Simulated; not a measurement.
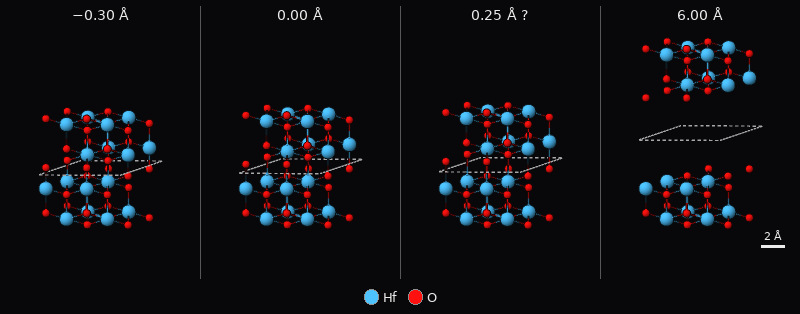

Energy scan for solid HfO2 (Fm-3m), in which the crystal is pulled apart rigidly along the normal of the (1 1 1) plane of the conventional cell, at a cut between a plane of O below and one of O above, 1.47 Å apart. One cut stands in each cell, which starts 8.8 Å high; nothing is relaxed, and the dashed outline marks the cut. Style: ball-and-stick. Shown: the layers on both sides of the cut, from the side, nearly along the cut plane.

Method: DFT PBE, scalar-relativistic, plane waves, PAW. Settings: plane-wave cutoff 420 eV; k-point mesh 7 × 7 × 3; occupations gaussian; smearing width 0.05 eV; no spin polarisation. Energies (free energies at the smearing named) are counted from the relaxed crystal.

| opening (Å) | ΔE per area (J/m²) |
| --- | --- |
| −0.30 | 1.265 |
| −0.15 | 0.230 |
| 0.00 | 0.000 |
| 0.25 | ? |
| 0.50 | 0.753 |
| 0.75 | 1.124 |
| 1.00 | 1.381 |
| 1.50 | 1.657 |
| 2.00 | 1.767 |
| 3.00 | 1.831 |
| 4.50 | 1.844 |
| 6.00 | 1.845 |

Q: Fill in the missing row.

A: A straight line between the two neighbours gives 0.377 J/m². A cubic through the four nearest rows (−0.15, 0.00, 0.50, 0.75) gives, with Lagrange weights, (−0.3561)(0.230) + (0.8889)(0.000) + (0.6154)(0.753) + (−0.1481)(1.124) = 0.215 J/m². The calculation gives 0.294 J/m², so the cubic is 0.079 J/m² too low and the straight line 0.083 J/m² too high, as the curve bends upwards here.

The whole profile:

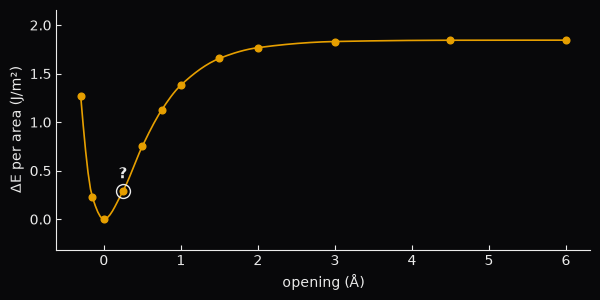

Run times: 12 of the runs behind this (PBE single point; inputs of 9 atoms) took 3.9 to 9.5 s of wall time each (median 4.9 s), on 2 threads of Intel Xeon Platinum 8375C (Ice Lake). Launch command: `dft run input.yaml --threads 2 --pin off --max-ram 5120MiB --backend cpu --events-out ev --progress --plain --runs-dir out`. The hosts were shared, and the program was a development build.
